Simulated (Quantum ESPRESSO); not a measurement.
## Al: geometry relaxation (part 1 of 2)

- system: Al (P-1, 2 atoms in the cell)
- method: Kohn-Sham DFT of a periodic cell, revPBE with D3(BJ), PseudoDojo 0.4 SR PBE stringent, no spin polarisation (Quantum ESPRESSO 7.5)

The structure derives from an entry of the Crystallography Open Database. Some settings of this run were made unusual or wrong on purpose.

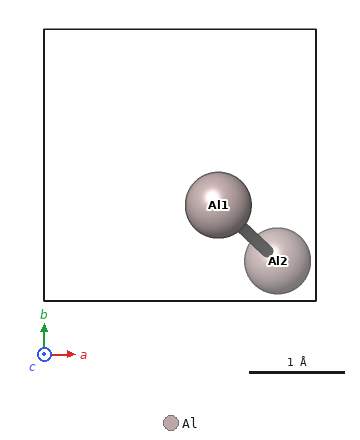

*The starting structure (ball-and-stick view of the cell of the calculation, along the c axis; atoms are numbered from 1 in the order of the input). An atom can appear more than once, as a periodic image.*

Input:
```
&CONTROL
  calculation = 'relax'
  prefix = 'pwscf'
  outdir = './tmp'
  pseudo_dir = './pseudo'
  tprnfor = .true.
  disk_io = 'low'
  nstep = 30
  forc_conv_thr = 0.0004
  etot_conv_thr = 1d-05
/
&SYSTEM
  ibrav = 0
  nat = 2
  ntyp = 1
  ecutwfc = 40
  nbnd = 8
  input_dft = 'revpbe'
  occupations = 'smearing'
  smearing = 'gaussian'
  degauss = 0.00367493
  vdw_corr = 'grimme-d3'
  dftd3_version = 4
/
&ELECTRONS
  conv_thr = 4d-10
  electron_maxstep = 100
  mixing_beta = 0.5
/
&IONS
  ion_dynamics = 'bfgs'
/
ATOMIC_SPECIES
Al    26.9815 Al.upf
CELL_PARAMETERS angstrom
   0.0000000000   -2.0239800000   -2.0239800000
   0.0000000000    2.0239800000   -2.0239800000
   4.0479600000    0.0000000000    0.0000000000
ATOMIC_POSITIONS crystal
Al     0.6410174900    0.3525067800    0.4809735400
Al     0.8589825100    0.1474932200    0.0190264600
K_POINTS automatic
1 1 1 0 0 0
```

Hardware: 1 thread of Intel Xeon (Granite Rapids), 16 GiB of memory available, shared host.

Run as:
```bash
OMP_NUM_THREADS=1 pw.x -in pw.in > pw.out
```

Output:
```
This program is part of the open-source Quantum ESPRESSO suite
     for quantum simulation of materials; please cite
         "P. Giannozzi et al., J. Phys.:Condens. Matter 21 395502 (2009);
         "P. Giannozzi et al., J. Phys.:Condens. Matter 29 465901 (2017);
         "P. Giannozzi et al., J. Chem. Phys. 152 154105 (2020);
          URL
     in publications or presentations arising from this work. More details at

     IMPORTANT: XC functional enforced from input :
     Exchange-correlation= REVPBE
                           (   1   4   4   4   0   0   0)
     Any further DFT definition will be discarded
     Please, verify this is what you really want

     Message from routine setup:
     using ibrav=0 with symmetry is DISCOURAGED, use correct ibrav instead

     G-vector sticks info
     --------------------
     sticks:   dense  smooth     PW     G-vecs:    dense   smooth      PW
     Sum         373     373     97                 7699     7699     999

     Using Slab Decomposition

     bravais-lattice index     =            0
     lattice parameter (alat)  =       5.4090  a.u.
     unit-cell volume          =     223.8078 (a.u.)^3
     number of atoms/cell      =            2
     number of atomic types    =            1
     number of electrons       =         6.00
     number of Kohn-Sham states=            8
     kinetic-energy cutoff     =      40.0000  Ry
     charge density cutoff     =     160.0000  Ry
     scf convergence threshold =      4.0E-10
     mixing beta               =       0.5000
     number of iterations used =            8  plain     mixing
     energy convergence thresh.=      1.0E-05
     force convergence thresh. =      4.0E-04
     Exchange-correlation= REVPBE
                           (   1   4   4   4   0   0   0)
     nstep                     =           30

     celldm(1)=   5.409039  celldm(2)=   0.000000  celldm(3)=   0.000000
     celldm(4)=   0.000000  celldm(5)=   0.000000  celldm(6)=   0.000000

     crystal axes: (cart. coord. in units of alat)
               a(1) = (   0.000000  -0.707107  -0.707107 )
               a(2) = (   0.000000   0.707107  -0.707107 )
               a(3) = (   1.414214   0.000000   0.000000 )

     reciprocal axes: (cart. coord. in units 2 pi/alat)
               b(1) = (  0.000000 -0.707107 -0.707107 )
               b(2) = (  0.000000  0.707107 -0.707107 )
               b(3) = (  0.707107  0.000000  0.000000 )

     PseudoPot. # 1 for Al read from file:
     Al.upf
     Pseudo is Norm-conserving + core correction, Zval =  3.0
     Generated using ONCVPSP code by D. R. Hamann
     Using radial grid of 1876 points,  6 beta functions with:
                l(1) =   0
                l(2) =   0
                l(3) =   1
                l(4) =   1
                l(5) =   2
                l(6) =   2

     atomic species   valence    mass     pseudopotential
     Al                3.00    26.98150     Al( 1.00)

      2 Sym. Ops., with inversion, found ( 1 have fractional translation)

   Cartesian axes

     site n.     atom                  positions (alat units)
         1        Al     tau(   1) = (   0.6801993  -0.2040079  -0.7025277  )
         2        Al     tau(   2) = (   0.0269075  -0.5030989  -0.7116858  )

     --------------------------------------------
     DFT-D3 Dispersion Correction (3-body terms):
     --------------------------------------------
       Reference C6 values for interpolation:

         atom   Coordination number   C6
         Al         0.000          1081.08
         Al         0.965           875.51
         Al         1.931           513.50
         Al         2.915           307.19

       Values used:

         atom   Coordination number  R0_AB[au]  C6      C8
         Al         6.719            3.789    307.19  29441.29
         Al         6.719            3.789    307.19  29441.29

         Molecular C6 ( Ry / a.u.^6 ) =      1228.76

     number of k points=     1  Gaussian smearing, width (Ry)=  0.0037
                       cart. coord. in units 2pi/alat
        k(    1) = (   0.0000000   0.0000000   0.0000000), wk =   2.0000000

     Dense  grid:     7699 G-vectors     FFT dimensions: (  24,  24,  32)

     Initial potential from superposition of free atoms

     starting charge       5.9951, renormalised to       6.0000
     Starting wfcs are    8 randomized atomic wfcs

     Self-consistent Calculation

     iteration #  1     ecut=    40.00 Ry     beta= 0.50
     Davidson diagonalization with overlap
     ethr =  1.00E-02,  avg # of iterations =  5.0

     Threshold (ethr) on eigenvalues was too large:
     Diagonalizing with lowered threshold

     Davidson diagonalization with overlap
     ethr =  3.58E-04,  avg # of iterations =  2.0

     total energy              =      -9.53389488 Ry
     estimated scf accuracy    <       0.02097728 Ry

     iteration #  2     ecut=    40.00 Ry     beta= 0.50
     Davidson diagonalization with overlap
     ethr =  3.50E-04,  avg # of iterations =  1.0

     total energy              =      -9.53369590 Ry
     estimated scf accuracy    <       0.00337669 Ry

     iteration #  3     ecut=    40.00 Ry     beta= 0.50
     Davidson diagonalization with overlap
     ethr =  5.63E-05,  avg # of iterations =  4.0

     total energy              =      -9.53400317 Ry
     estimated scf accuracy    <       0.00006469 Ry

     iteration #  4     ecut=    40.00 Ry     beta= 0.50
     Davidson diagonalization with overlap
     ethr =  1.08E-06,  avg # of iterations = 19.0

     total energy              =      -9.53404618 Ry
     estimated scf accuracy    <       0.00000547 Ry

     iteration #  5     ecut=    40.00 Ry     beta= 0.50
     Davidson diagonalization with overlap
     ethr =  9.12E-08,  avg # of iterations =  2.0

     total energy              =      -9.53404667 Ry
     estimated scf accuracy    <       0.00000058 Ry

     iteration #  6     ecut=    40.00 Ry     beta= 0.50
     Davidson diagonalization with overlap
     ethr =  9.60E-09,  avg # of iterations =  1.0

     total energy              =      -9.53404667 Ry
     estimated scf accuracy    <       0.00000014 Ry

     iteration #  7     ecut=    40.00 Ry     beta= 0.50
     Davidson diagonalization with overlap
     ethr =  2.33E-09,  avg # of iterations =  2.0

     total energy              =      -9.53404669 Ry
     estimated scf accuracy    <          2.6E-09 Ry

     iteration #  8     ecut=    40.00 Ry     beta= 0.50
     Davidson diagonalization with overlap
     ethr =  4.27E-11,  avg # of iterations =  2.0

     End of self-consistent calculation

          k = 0.0000 0.0000 0.0000 (   999 PWs)   bands (ev):

    -3.5468   4.4291   6.2362  12.8518  13.0011  13.9178  14.0128  20.6870

     the Fermi energy is     8.5701 ev

!    total energy              =      -9.53404669 Ry
     estimated scf accuracy    <          3.6E-10 Ry
     smearing contrib. (-TS)   =      -0.00000000 Ry
     internal energy E=F+TS    =      -9.53404669 Ry

     The total energy is F=E-TS. E is the sum of the following terms:
     one-electron contribution =       5.24661110 Ry
     hartree contribution      =       0.10340932 Ry
     xc contribution           =      -4.40255819 Ry
     ewald contribution        =     -10.38926052 Ry
     DFT-D3 Dispersion         =      -0.09224840 Ry

     convergence has been achieved in   8 iterations

     Forces acting on atoms (cartesian axes, Ry/au):

     atom    1 type  1   force =     0.23656767    0.15738063    0.00374457
     atom    2 type  1   force =    -0.23656767   -0.15738063   -0.00374457

     Total force =     0.401863     Total SCF correction =     0.000002

     BFGS Geometry Optimization
     Energy error            =      1.6E-01 Ry
     Gradient error          =      2.4E-01 Ry/Bohr

     number of scf cycles    =   1
     number of bfgs steps    =   0

     energy             new  =      -9.5340466942 Ry

     new trust radius        =       0.2841600774 bohr
     new conv_thr            =       0.0000000004 Ry

ATOMIC_POSITIONS (crystal)
Al               0.6199540939        0.3725911447        0.5118992955
Al               0.8800459061        0.1274088553       -0.0118992955

     NEW-OLD atomic charge density approx. for the potential

     Self-consistent Calculation

     iteration #  1     ecut=    40.00 Ry     beta= 0.50
     Davidson diagonalization with overlap
     ethr =  1.00E-06,  avg # of iterations = 19.0

     total energy              =      -9.59816326 Ry
     estimated scf accuracy    <       0.01043278 Ry

     iteration #  2     ecut=    40.00 Ry     beta= 0.50
     Davidson diagonalization with overlap
     ethr =  1.74E-04,  avg # of iterations =  1.0

     total energy              =      -9.59780570 Ry
     estimated scf accuracy    <       0.00160108 Ry

[... 62 further cycles ...]
     iteration #  1     ecut=    40.00 Ry     beta= 0.50
     Davidson diagonalization with overlap
     ethr =  1.00E-06,  avg # of iterations =  2.0

     Threshold (ethr) on eigenvalues was too large:
     Diagonalizing with lowered threshold

     Davidson diagonalization with overlap
     ethr =  3.20E-09,  avg # of iterations =  3.0

     total energy              =      -9.71141794 Ry
     estimated scf accuracy    <       0.00000017 Ry

     iteration #  2     ecut=    40.00 Ry     beta= 0.50
     Davidson diagonalization with overlap
     ethr =  2.88E-09,  avg # of iterations =  1.0

     total energy              =      -9.71141794 Ry
     estimated scf accuracy    <       0.00000003 Ry

     iteration #  3     ecut=    40.00 Ry     beta= 0.50
     Davidson diagonalization with overlap
     ethr =  4.17E-10,  avg # of iterations =  2.0

     total energy              =      -9.71141794 Ry
     estimated scf accuracy    <          5.9E-10 Ry

     iteration #  4     ecut=    40.00 Ry     beta= 0.50
     Davidson diagonalization with overlap
     ethr =  9.86E-12,  avg # of iterations =  3.0

     total energy              =      -9.71141794 Ry
     estimated scf accuracy    <          2.9E-11 Ry

     iteration #  5     ecut=    40.00 Ry     beta= 0.50
     Davidson diagonalization with overlap
     ethr =  4.79E-13,  avg # of iterations =  2.0

     End of self-consistent calculation

          k = 0.0000 0.0000 0.0000 (   999 PWs)   bands (ev):

    -3.2282   4.9413   6.2965  13.1252  13.4500  13.4500  16.8760  20.4500

     the Fermi energy is     8.6109 ev

!    total energy              =      -9.71141794 Ry
     estimated scf accuracy    <          2.5E-12 Ry
     smearing contrib. (-TS)   =      -0.00000000 Ry
     internal energy E=F+TS    =      -9.71141794 Ry

     The total energy is F=E-TS. E is the sum of the following terms:
     one-electron contribution =       5.48689840 Ry
     hartree contribution      =       0.00927762 Ry
     xc contribution           =      -4.32798740 Ry
     ewald contribution        =     -10.78856438 Ry
     DFT-D3 Dispersion         =      -0.09104219 Ry

     convergence has been achieved in   5 iterations

     Forces acting on atoms (cartesian axes, Ry/au):

     atom    1 type  1   force =     0.00067022   -0.00004476    0.00000658
     atom    2 type  1   force =    -0.00067022    0.00004476   -0.00000658

     Total force =     0.000950     Total SCF correction =     0.000001
     Energy error            =      2.3E-06 Ry
     Gradient error          =      6.7E-04 Ry/Bohr

     number of scf cycles    =  12
     number of bfgs steps    =  11

     energy             old  =      -9.7114156579 Ry
     energy             new  =      -9.7114179444 Ry

     CASE: energy            _new < energy            _old

     new trust radius        =       0.0011329107 bohr
     new conv_thr            =            4.0E-12 Ry
```

Timing: the revPBE+D3(BJ) relaxation behind this (2 atoms in its input) took 6.8 s of wall time on one thread of Intel Xeon 6975P-C (Granite Rapids). The machine was shared with other jobs, which can slow a run.
